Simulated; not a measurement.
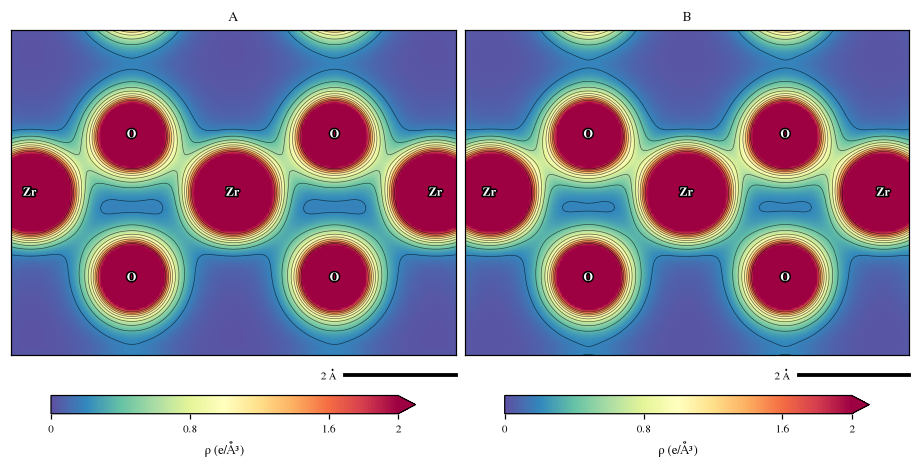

ZrO$_{2}$. The valence charge density (pseudo) of two cells that differ in size and shape, on the (010) plane of each (indices in the axes of the calculation cell), at one length scale and on one colour scale; one has 10.9 and the other 11.6 Å³ an atom.

Level of theory: Kohn-Sham DFT of a periodic cell, PBE, built-in PAW.

Core electrons are frozen (PAW), and the valence fields are smoothed inside the atomic spheres.

The larger cell:

```yaml
crystal:
  lattice:
    - [3.66802, 0.00000, 0.00000]
    - [0.00000, 3.66802, 0.00000]
    - [0.00000, 0.00000, 5.17700]
  atoms:
    - { symbol: Zr, position: [0.50000, 0.50000, 0.50000] }
    - { symbol: Zr, position: [0.00000, 0.00000, 0.00000] }
    - { symbol: O, position: [0.50000, 0.00000, 0.79700] }
    - { symbol: O, position: [0.50000, 0.00000, 0.29700] }
    - { symbol: O, position: [0.00000, 0.50000, 0.70300] }
    - { symbol: O, position: [0.00000, 0.50000, 0.20300] }
```

The smaller cell: a = 3.560 Å, b = 3.560 Å, c = 5.177 Å, α = 90.00°, β = 90.00°, γ = 90.00°.

Which panel shows the smaller cell, and what does the compression change?

Panel B is the smaller cell, by 6 % in volume. From the larger cell to the smaller, the shortest Zr–O contact goes from 2.11 to 2.07 Å, and the density at its midpoint from 0.66 to 0.74 e/Å³; the pressure goes from −4.2 to 11 GPa; the Kohn–Sham gap goes from 3.7 eV to 4.1 eV.

Cost: of two timed runs behind this (PBE band structure; inputs of 6 atoms), the shorter took 6.5 s of wall time and the longer 7.2 s, on 2 threads of Arm Neoverse V1. Launch command: `dft run input.yaml --threads 2 --pin off --max-ram 5632MiB --backend cpu --events-out ev --progress --plain --runs-dir out`. The hosts were shared, and the program was a development build.
